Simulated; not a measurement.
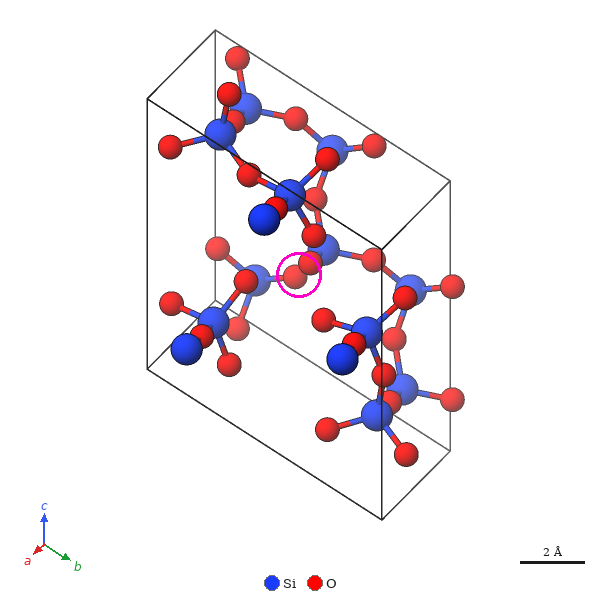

The crystal in a ball-and-stick representation, seen slightly off an axis. The parallelepiped is the supercell. The host is SiO2, in a cell of 36 sites, and the cell is neutral. A ring marks the defect's site.

**What kind of defect was put in?**

A silicon vacancy. Around the empty site lie four O at about 1.5 to 1.7 Å.

The calculation used an electronic-structure code, DFT PBE, scalar-relativistic, plane waves, PAW, with plane-wave cutoff 420 eV, k-grid 2×2×2, Gaussian smearing of 0.01 eV, collinear spins.

**Is the defect spin-polarised?**

Yes, a net moment of 4.0 μB per cell in this solution.

The atoms were relaxed in the host's cell with DFT PBE, scalar-relativistic, plane waves, PAW.

Run time: the PBE relaxation behind this (35 atoms in its input) took 70 s of wall time on 4 threads (processor not recorded). The program was a development build.
